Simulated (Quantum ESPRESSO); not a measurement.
## Energy of CdS along an even scaling of the cell

System: CdS (2 atoms in the cell).
Method: Kohn-Sham DFT of a periodic cell, PBE, SSSP 1.3 efficiency PBE, no spin polarisation (Quantum ESPRESSO 7.5).

The 7 runs differ only in the geometry, by an even scaling of the cell at fixed fractional positions. The structure derives from a Materials Project entry.

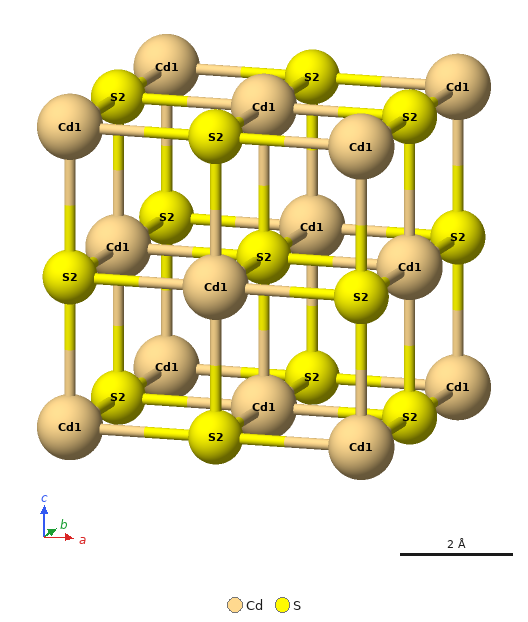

Figure 1. The structure of run 4 (ball-and-stick view of the cell 4 times as large as that of the calculation, set on its symmetry axes, seen slightly off an axis; atoms are numbered from 1 in the order of the input).

**Input of run 4**
```
&CONTROL
  calculation = 'scf'
  prefix = 'pwscf'
  outdir = './tmp'
  pseudo_dir = './pseudo'
  tprnfor = .true.
  tstress = .true.
  disk_io = 'nowf'
/
&SYSTEM
  ibrav = 0
  nat = 2
  ntyp = 2
  ecutwfc = 60
  ecutrho = 480
  nbnd = 15
  occupations = 'smearing'
  smearing = 'fd'
  degauss = 0.00367493
/
&ELECTRONS
  conv_thr = 4d-10
  electron_maxstep = 120
  mixing_beta = 0.5
/
ATOMIC_SPECIES
Cd   112.4140 Cd.pbe-dn-rrkjus_psl.0.3.1.UPF
S     32.0600 s_pbe_v1.4.uspp.F.UPF
CELL_PARAMETERS angstrom
   0.0000000000    2.7532440000    2.7532440000
   2.7532440000    0.0000000000    2.7532440000
   2.7532440000    2.7532440000    0.0000000000
ATOMIC_POSITIONS crystal
Cd     0.0000000000    0.0000000000    0.0000000000
S      0.5000000000    0.5000000000    0.5000000000
K_POINTS automatic
8 8 8 0 0 0
```

Command:
```bash
OMP_NUM_THREADS=1 pw.x -in pw.in > pw.out
```

Run 6 differs from it as follows:
```diff
-   0.0000000000    2.7532440000    2.7532440000
-   2.7532440000    0.0000000000    2.7532440000
-   2.7532440000    2.7532440000    0.0000000000
+   0.0000000000    2.7894750496    2.7894750496
+   2.7894750496    0.0000000000    2.7894750496
+   2.7894750496    2.7894750496    0.0000000000
```

**Results, with one run withheld**

```csv
run,volume per atom (Å³),"free energy per atom, from the lowest run given (meV)",pressure (GPa),gap on the mesh (eV)
1,19.618,16.38,4.72,0.22
2,20.036,6.44,2.82,0.23
3,20.453,1.15,1.13,0.23
4,20.871,0.00,−0.36,0.23
5,21.288,2.55,−1.70,0.23
6,21.705,?,?,?
7,22.123,17.18,−3.94,0.23
```

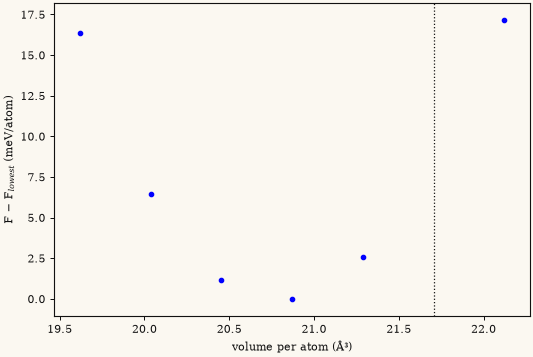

Figure 2. Free energy per atom of the runs given; the dotted line marks run 6.

Fit the runs given and predict run 6.

A cubic polynomial in V^(−2/3) (the Birch–Murnaghan form), fitted to the 6 runs given, misses them by under 0.01 meV per atom. With x = V^(−2/3) − 0.13262 Å⁻², it reads F = −0.0089253 + 406.54 x + 6.0372e+05 x² + 1.5126e+06 x³ (meV per atom). At run 6 it gives 8.38 meV per atom, and the run itself gives 8.39. The slope of the fit gives a pressure −dF/dV of −2.83 GPa there, and the run prints −2.88 GPa. The two needn't agree exactly: the fit is approximate, and the printed stress carries an error of its own. The fit has its minimum at 20.785 Å³ per atom, where V d²F/dV² gives 72.2 GPa: the bulk modulus at this level, since symmetry fixes the shape and the positions.

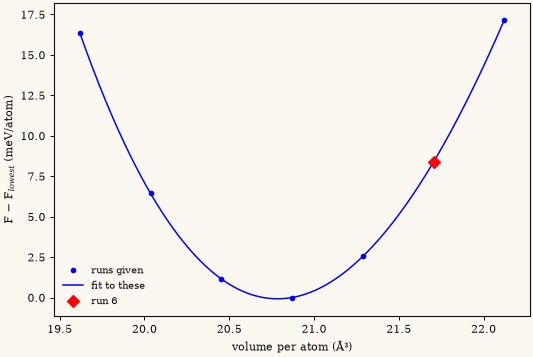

Figure 3. The fit and the withheld run.

**Some lines of the output (run 6)**
```
[...]
     total energy              =    -146.41858678 Ry
     total energy              =    -146.41884249 Ry
     total energy              =    -146.41889115 Ry
     total energy              =    -146.41888729 Ry
     total energy              =    -146.41889166 Ry
     total energy              =    -146.41889721 Ry
     total energy              =    -146.41889765 Ry
     total energy              =    -146.41889769 Ry
     total energy              =    -146.41889768 Ry
     the Fermi energy is     7.2284 ev
!    total energy              =    -146.41889769 Ry
     The total energy is F=E-TS. E is the sum of the following terms:
     Computing stress (Cartesian axis) and pressure
          total   stress  (Ry/bohr**3)                   (kbar)     P=      -28.80
```

Cost: 7 timed runs behind this (PBE single point; inputs of 2 atoms) took 17 to 39 s of wall time each (median 25 s), on one thread of Intel Xeon 6975P-C (Granite Rapids). The hosts were shared with other jobs, which can slow a run.
